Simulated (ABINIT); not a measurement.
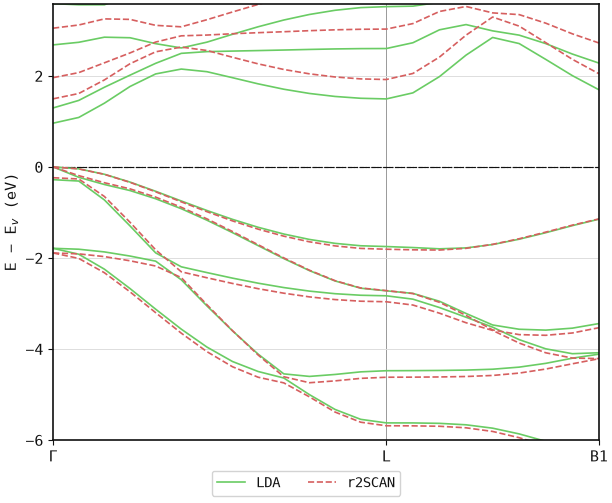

Band structures of GaP, space group R-3m, 4 atoms in the primitive cell (a = 3.886 Å, c = 19.292 Å (hexagonal axes)), by two methods on the same cell. Each is counted from its own valence-band top.

> How do the methods compare?

LDA gives a gap of 0.96 eV along the path and r2SCAN gives a gap of 1.50 eV along the path. Over the top 3 filled bands the two differ by 0.06 eV on average.

Settings. LDA: JTH PAW LDA v2.0, no spin polarisation, no spin-orbit coupling, 8×8×8 k mesh, 544 eV cutoff, Fermi-Dirac smearing of 0.05 eV (ABINIT). r2SCAN: JTH PAW PBE v2.0, no spin polarisation, no spin-orbit coupling, 7×7×7 k mesh, 653 eV cutoff, Fermi-Dirac smearing of 0.05 eV (ABINIT 10.8.3 (patched build)).

Points of the k mesh that the path doesn't sample narrow the gap to 0.71 eV (LDA) and 1.21 eV (r2SCAN). In reduced coordinates of the cell that was run, L is (0.5, 0, 0) and B1 is (0.5, 0.187, −0.187). Bands are joined in order of energy. The cell is at −5 GPa in LDA and −3 GPa in r2SCAN. LDA, GGA and most meta-GGA functionals understate gaps. The usual form of GaP is zincblende. r2SCAN: the PAW data sets were made with another functional.

Wall time of the runs with 4 atoms in the input: LDA band structure, 5.1 min on one thread of Arm Neoverse V2; r2SCAN band structure, 21 min on one thread of Arm Neoverse V1. Launch command: `abinit run.abi > log 2>&1`. The times give a sense of scale, and aren't a controlled comparison. The hosts were shared with other jobs.
